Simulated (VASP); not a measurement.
**Geometry relaxation of TaC**

TaC (Fm-3m, 2 atoms in the cell), computed with Kohn-Sham DFT of a periodic cell, PBE, VASP PAW PBE potentials, soft, no spin polarisation (VASP 6.6.1).

The structure derives from an entry of the Crystallography Open Database.

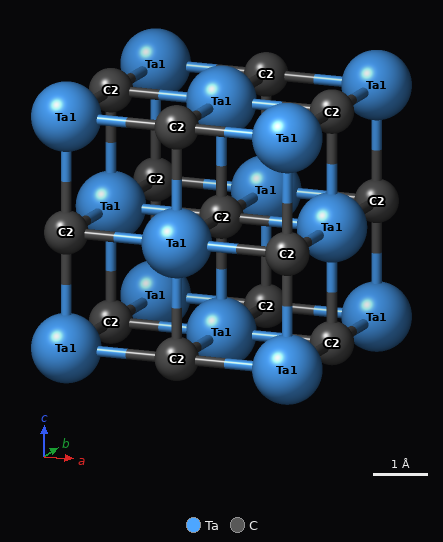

**Figure 1.** The input geometry (ball-and-stick view of the cell 4 times as large as that of the calculation, set on its symmetry axes, seen slightly off an axis; atoms are numbered from 1 in the order of the input). Near neighbours in the crystal (not all of them lie inside the picture): Ta has 6 C at 2.24 Å; C has 6 Ta at 2.24 Å.

## INCAR
```
ALGO     = Normal         # electronic algorithm
EDIFF    = 1E-7           # SCF threshold, eV
EDIFFG   = -0.01          # ionic threshold
ENCUT    = 300            # plane-wave cutoff, eV
GGA      = PE             # functional
IBRION   = 2              # ionic algorithm
ISIF     = 2              # what is computed and relaxed
ISMEAR   = 1              # smearing method
LASPH    = True           # aspherical terms in the spheres
LCHARG   = False          # write CHGCAR
LREAL    = False          # projectors in reciprocal space
LWAVE    = False          # write WAVECAR
NELM     = 80             # most SCF steps
NSW      = 40             # ionic steps
PREC     = Accurate       # precision mode
SIGMA    = 0.1            # smearing width, eV
```

## KPOINTS
```
k-points
0
Gamma
  7 7 7
```

## POSCAR
```
TaC                                     
1.0
    0.0000000000      2.2367951708      2.2367951708
    2.2367951708      0.0000000000      2.2367951708
    2.2367951708      2.2367951708      0.0000000000
  Ta              C             
     1     1
Direct
     0.0000000000000000    0.0000000000000000    0.0000000000000000
     0.5000000000000000    0.5000000000000000    0.5000000000000000
```

Hardware: 1 thread of Intel Xeon @ 2.50GHz (Skylake/Cascade Lake), 128 GiB of memory available, shared host.

Command:
```bash
cat potpaw_PBE.64/Ta_pv/POTCAR potpaw_PBE.64/C_s/POTCAR > POTCAR
mpirun -np 1 vasp_std > vasp.out
```

## OSZICAR
```
N       E                     dE             d eps       ncg     rms          rms(c)
DAV:   1     0.533007001103E+02    0.53301E+02   -0.61685E+03   456   0.897E+02
DAV:   2    -0.235485525267E+02   -0.76849E+02   -0.74049E+02   487   0.297E+02
DAV:   3    -0.256377408281E+02   -0.20892E+01   -0.20384E+01   598   0.432E+01
DAV:   4    -0.256735521872E+02   -0.35811E-01   -0.31315E-01   552   0.502E+00
DAV:   5    -0.256747489374E+02   -0.11968E-02   -0.11740E-02   592   0.548E-01    0.253E+01
DAV:   6    -0.222856212003E+02    0.33891E+01   -0.16353E+01   658   0.404E+01    0.126E+01
DAV:   7    -0.222281777229E+02    0.57443E-01   -0.28726E-01   514   0.555E+00    0.724E+00
DAV:   8    -0.222021608001E+02    0.26017E-01   -0.69746E-02   560   0.319E+00    0.586E-01
DAV:   9    -0.222005806224E+02    0.15802E-02   -0.87396E-03   646   0.830E-01    0.171E-01
DAV:  10    -0.222005469222E+02    0.33700E-04   -0.88073E-04   631   0.386E-01    0.565E-02
DAV:  11    -0.222005180471E+02    0.28875E-04   -0.11774E-04   651   0.113E-01    0.163E-02
DAV:  12    -0.222005171759E+02    0.87121E-06   -0.27097E-06   534   0.174E-02    0.844E-04
DAV:  13    -0.222005170691E+02    0.10674E-06   -0.35752E-08   325   0.216E-03    0.820E-04
DAV:  14    -0.222005170500E+02    0.19104E-07   -0.62006E-09   247   0.115E-03
   1 F= -.22200517E+02 E0= -.22199892E+02  d E =-.222005E+02
```

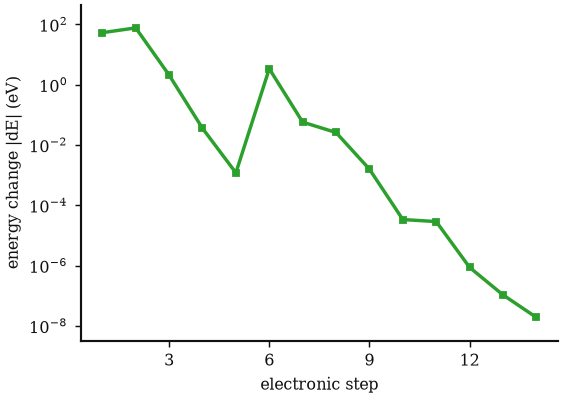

**Figure 2.** Convergence of the self-consistent field: energy change |dE| against the electronic step. It takes 14 electronic steps. The density is held fixed in the first few steps, and dE rises again when its update begins.

## Parts of OUTCAR
```
EDIFF = 1E-7
   EDIFFG = -0.01
   ENCUT = 300
   GGA = PE
   IBRION = 2
   ISIF = 2
   ISMEAR = 1
   LASPH = True
   LREAL = False
   NELM = 80
   NSW = 40
   PREC = Accurate

 ion  position               nearest neighbor table
   1  0.000  0.000  0.000-   2 2.24   2 2.24   2 2.24   2 2.24   2 2.24   2 2.24
   2  0.500  0.500  0.500-   1 2.24   1 2.24   1 2.24   1 2.24   1 2.24   1 2.24

  LATTYP: Found a face centered cubic cell.
 ALAT       =     4.4735903416

  Lattice vectors:

 A1 = (   0.0000000000,   2.2367951708,   2.2367951708)
 A2 = (   2.2367951708,   0.0000000000,   2.2367951708)
 A3 = (   2.2367951708,   2.2367951708,   0.0000000000)

Analysis of symmetry for initial positions (statically):
=====================================================================
 Subroutine PRICEL returns:
 Original cell was already a primitive cell.

 Routine SETGRP: Setting up the symmetry group for a
 face centered cubic supercell.

 Subroutine GETGRP returns: Found 48 space group operations
 (whereof 48 operations were pure point group operations)
 out of a pool of 48 trial point group operations.

The static configuration has the point symmetry O_h .

Analysis of symmetry for dynamics (positions and initial velocities):
=====================================================================
 Subroutine PRICEL returns:
 Original cell was already a primitive cell.

 Routine SETGRP: Setting up the symmetry group for a
 face centered cubic supercell.

 Subroutine GETGRP returns: Found 48 space group operations
 (whereof 48 operations were pure point group operations)
 out of a pool of 48 trial point group operations.

The dynamic configuration has the point symmetry O_h .

 Subroutine INISYM returns: Found 48 space group operations
 (whereof 48 operations are pure point group operations),
 and found     1 'primitive' translations

----------------------------------------------------------------------------------------

                                     Primitive cell

  volume of cell :      22.3825

  direct lattice vectors                    reciprocal lattice vectors
     0.000000000  2.236795171  2.236795171    -0.223534102  0.223534102  0.223534102
     2.236795171  0.000000000  2.236795171     0.223534102 -0.223534102  0.223534102
     2.236795171  2.236795171  0.000000000     0.223534102  0.223534102 -0.223534102

  length of vectors
     3.163306067  3.163306067  3.163306067     0.387172422  0.387172422  0.387172422

  position of ions in fractional coordinates (direct lattice)
     0.000000000  0.000000000  0.000000000
     0.500000000  0.500000000  0.500000000

  ion indices of the primitive-cell ions
   primitive index   ion index
                 1           1
                 2           2

----------------------------------------------------------------------------------------

 KPOINTS: k-points

Automatic generation of k-mesh.
 Grid dimensions read from file:
 generate k-points for:    7    7    7

 Generating k-lattice:

  Cartesian coordinates                     Fractional coordinates (reciprocal lattice)
    -0.031933443  0.031933443  0.031933443     0.142857143  0.000000000  0.000000000
     0.031933443 -0.031933443  0.031933443     0.000000000  0.142857143  0.000000000
     0.031933443  0.031933443 -0.031933443     0.000000000  0.000000000  0.142857143

  Length of vectors
     0.055310346  0.055310346  0.055310346

  Shift w.r.t. Gamma in fractional coordinates (k-lattice)
     0.000000000  0.000000000  0.000000000

 Subroutine IBZKPT returns following result:
 ===========================================

 Found     20 irreducible k-points:

 Following reciprocal coordinates:
            Coordinates               Weight
  0.000000  0.000000  0.000000      1.000000
  0.142857  0.000000  0.000000      8.000000
  0.285714  0.000000  0.000000      8.000000
  0.428571  0.000000  0.000000      8.000000
  0.142857  0.142857  0.000000      6.000000
  0.285714  0.142857  0.000000     24.000000
  0.428571  0.142857  0.000000     24.000000
 -0.428571  0.142857  0.000000     24.000000
 -0.285714  0.142857  0.000000     24.000000
 -0.142857  0.142857  0.000000     12.000000
  0.285714  0.285714  0.000000      6.000000
  0.428571  0.285714  0.000000     24.000000
 -0.428571  0.285714  0.000000     24.000000
 -0.285714  0.285714  0.000000     12.000000
  0.428571  0.428571  0.000000      6.000000
 -0.428571  0.428571  0.000000     12.000000
  0.428571  0.285714  0.142857     24.000000
 -0.428571  0.285714  0.142857     48.000000
 -0.428571  0.428571  0.142857     24.000000
 -0.285714  0.428571  0.142857     24.000000
   k-points           NKPTS =     20   k-points in BZ     NKDIM =     20   number of bands    NBANDS=     11
   number of dos      NEDOS =    301   number of ions     NIONS =      2
   total plane-waves  NPLWV =   5832
   dimension x,y,z NGX =    18 NGY =   18 NGZ =   18
   dimension x,y,z NGXF=    36 NGYF=   36 NGZF=   36
   ions per type =               1   1
   NGX,Y,Z   is equivalent  to a cutoff of   9.46,  9.46,  9.46 a.u.
   NGXF,Y,Z  is equivalent  to a cutoff of  18.92, 18.92, 18.92 a.u.
 SYSTEM =  unknown system
   PREC   = accura    normal or accurate (medium, high low for compatibility)
   ISTART =      0    job   : 0-new  1-cont  2-samecut
   ICHARG =      2    charge: 1-file 2-atom 10-const
   ISPIN  =      1    spin polarized calculation?
   LNONCOLLINEAR =      F non collinear calculations
   LSORBIT =      F    spin-orbit coupling
   LASPH  =      T    aspherical Exc in radial PAW
   ENCUT  =  300.0 eV  22.05 Ry    4.70 a.u.   4.47  4.47  4.47*2*pi/ulx,y,z
   NELM   =     80;   NELMIN=  2; NELMDL= -5     # of ELM steps
   EDIFF  = 0.1E-06   stopping-criterion for ELM
   LREAL  =      F    real-space projection
   EDIFFG = -.1E-01   stopping-criterion for IOM
   NSW    =     40    number of steps for IOM
   IBRION =      2    ionic relax: 0-MD 1-quasi-New 2-CG
   NFREE  =      1    steps in history (QN), initial steepest desc. (CG)
   ISIF   =      2    stress and relaxation
   ISYM   =      2    0-nonsym 1-usesym 2-fastsym
   POTIM  = 0.5000    time-step for ionic-motion
   TEBEG  =    0.0;   TEEND  =   0.0 temperature during run
   PSTRESS=    0.0 pullay stress
   NELECT =      15.0000    total number of electrons
   NUPDOWN=      -1.0000    fix difference up-down
   EMIN   =  10.00;   EMAX   =-10.00  energy-range for DOS
   EFERMI =   0.00;   METHOD = LEGACY
   ISMEAR =     1;   SIGMA  =   0.10  broadening in eV -4-tet -1-fermi 0-gaus
   EFERMI_NEDOS =   21; number of points for ismear=-14 and -15
   IALGO  =     38    algorithm
   IMIX   =      4    mixing-type and parameters
     AMIX     =   0.40;   BMIX     =  1.00
     AMIX_MAG =   1.60;   BMIX_MAG =  1.00
  volume/ion in A,a.u.               =      11.19        75.52
  Fermi-wavevector in a.u.,A,eV,Ry     =   1.432635  2.707288 27.925202  2.052444
  Thomas-Fermi vector in A             =   2.552241
   LORBIT       =      0    0 simple, 1 ext, 2 COOP (PROOUT), +10 PAW based schemes
   GGA     = PE    functional components
   LHFCALC =     F    Hartree Fock is set to
   AEXX    =    0.0000 exact exchange contribution
   IVDW    =     0    specifies the selected vdW correction
   LEPSILON=     F    determine dielectric tensor
   LRPA    =     F    only Hartree local field effects (RPA)
 conjugate gradient relaxation of ions
 non-spin polarized calculation
 Methfessel and Paxton  Order N= 1 SIGMA  =   0.10
  energy-cutoff  :      300.00
  volume of cell :       22.38
 maximum number of plane-waves:       279
 NGX is ok and might be reduce to    18
   NGX =  9   NGY =  9   NGZ =  9

 number of electron      15.0000002 magnetization

 Free energy of the ion-electron system (eV)
  ---------------------------------------------------
  ext. energy  EPLUGINS =         0.00000000
  ---------------------------------------------------
  free energy    TOTEN  =       -22.20051705 eV

  energy without entropy =      -22.19864246  energy(sigma->0) =      -22.19989219

 E-fermi :   8.5984     XC(G=0): -13.1314     alpha+bet :-15.5735

 val. band max:        8.5859948255   @ k =  -0.4286   0.2857   0.0000
 cond. band min:       8.8840663523   @ k =   0.4286   0.1429   0.0000
 fundamental gap:      0.2980715268
 Fermi energy:         8.5984335049

 k-point     1 :       0.0000    0.0000    0.0000
  band No.  band energies     occupation
      1     -26.4660      2.00000
      2     -26.4660      2.00000
      3     -26.4660      2.00000
      4      -6.0818      2.00000
      5       7.3381      2.00000
      6       7.3381      2.00000
      7       7.3381      2.00000
      8       8.1800      2.00000
      9       8.1800      2.00000
     10       8.1800      2.00000
     11       9.2918     -0.00000

 k-point     2 :       0.1429    0.0000    0.0000
  band No.  band energies     occupation
      1     -26.6009      2.00000
      2     -26.4801      2.00000
      3     -26.4801      2.00000
      4      -5.5295      2.00000
      5       5.3954      2.00000
      6       5.9576      2.00000
      7       5.9576      2.00000
      8       8.1025      2.00000
      9       8.1025      2.00000
     10       9.0496     -0.00000
     11      11.8573      0.00000

 k-point     3 :       0.2857    0.0000    0.0000
  band No.  band energies     occupation
      1     -26.8912      2.00000
      2     -26.5105      2.00000
      3     -26.5105      2.00000
      4      -4.0764      2.00000
      5       2.8275      2.00000
      6       4.2412      2.00000
      7       4.2412      2.00000
      8       9.4792     -0.00000
      9       9.4792     -0.00000
     10       9.9343     -0.00000
     11      15.1787      0.00000

 k-point     4 :       0.4286    0.0000    0.0000
  band No.  band energies     occupation
      1     -27.1136      2.00000
      2     -26.5349      2.00000
      3     -26.5349      2.00000
      4      -2.2481      2.00000
      5       0.5693      2.00000
      6       3.3458      2.00000
      7       3.3458      2.00000
      8      11.0290      0.00000
      9      11.0290      0.00000
     10      11.5743      0.00000
     11      14.9303      0.00000

 k-point     5 :       0.1429    0.1429    0.0000
  band No.  band energies     occupation
      1     -26.5911      2.00000
      2     -26.5113      2.00000
      3     -26.5113      2.00000
      4      -5.3806      2.00000
      5       4.5681      2.00000
      6       6.4373      2.00000
      7       6.4373      2.00000
      8       6.5236      2.00000
      9       9.6028     -0.00000
     10      10.0491     -0.00000
     11      10.0491     -0.00000

 [... the levels of 14 k-points are left out ...]

 k-point    20 :      -0.2857    0.4286    0.1429
  band No.  band energies     occupation
      1     -26.9151      2.00000
      2     -26.8841      2.00000
      3     -26.6738      2.00000
      4      -3.0407      2.00000
      5       2.7479      2.00000
      6       3.7052      2.00000
      7       4.1509      2.00000
      8       9.4143     -0.00000
      9      10.8230      0.00000
     10      12.6456      0.00000
     11      14.1189      0.00000

------------------------ aborting loop because EDIFF is reached ----------------------------------------

  FORCE on cell =-STRESS in cart. coord.  units (eV):
  Direction    XX          YY          ZZ          XY          YZ          ZX
  --------------------------------------------------------------------------------------
  -------------------------------------------------------------------------------------
  Total       -0.0004868     -0.0004868     -0.0004868     -0.0000000      0.0000000      0.0000000
  in kB       -0.0348441     -0.0348441     -0.0348441     -0.0000000      0.0000000      0.0000000
  external PRESSURE =      -0.0348441 kB  Pullay stress =       0.0000000 kB

 VOLUME and BASIS-vectors are now :
 -----------------------------------------------------------------------------
  energy-cutoff  :      300.00
  volume of cell :       22.38
      direct lattice vectors                 reciprocal lattice vectors
     0.000000000  2.236795171  2.236795171    -0.223534102  0.223534102  0.223534102
     2.236795171  0.000000000  2.236795171     0.223534102 -0.223534102  0.223534102
     2.236795171  2.236795171  0.000000000     0.223534102  0.223534102 -0.223534102

 POSITION                                       TOTAL-FORCE (eV/Angst)
 -----------------------------------------------------------------------------------
      0.00000      0.00000      0.00000        -0.000000      0.000000     -0.000000
      2.23680      2.23680      2.23680         0.000000     -0.000000      0.000000
 -----------------------------------------------------------------------------------
    total drift:                               -0.000000      0.000000      0.000000

  FREE ENERGIE OF THE ION-ELECTRON SYSTEM (eV)
  ---------------------------------------------------
  free  energy   TOTEN  =       -22.2005170500 eV

  energy  without entropy=      -22.1986424602  energy(sigma->0) =      -22.19989219

 reached required accuracy - stopping structural energy minimisation
```

## CONTCAR
```
TaC
   1.00000000000000
     0.0000000000000000    2.2367951707999998    2.2367951707999998
     2.2367951707999998    0.0000000000000000    2.2367951707999998
     2.2367951707999998    2.2367951707999998    0.0000000000000000
  Ta              C
     1     1
Direct
     0.0000000000000000    0.0000000000000000    0.0000000000000000
     0.5000000000000000    0.5000000000000000    0.5000000000000000

  0.00000000E+00  0.00000000E+00  0.00000000E+00
  0.00000000E+00  0.00000000E+00  0.00000000E+00
```

## Summary

```tsv
quantity	value
outcome	converged
space group (tolerance 0.01 Å)	Fm-3m (225)
electrons treated	15
free energy	−22.2005 eV
Fermi energy	8.598 eV
gap on the k-point mesh	none (metallic)
pressure	0.00 GPa
final volume	22.38 Å³
largest force (length of the vector)	under 0.001 eV/Å
wall time	5.3 s
peak memory	0.11 GiB
```

## Notes

Spin–orbit coupling is left out, which matters for Ta.
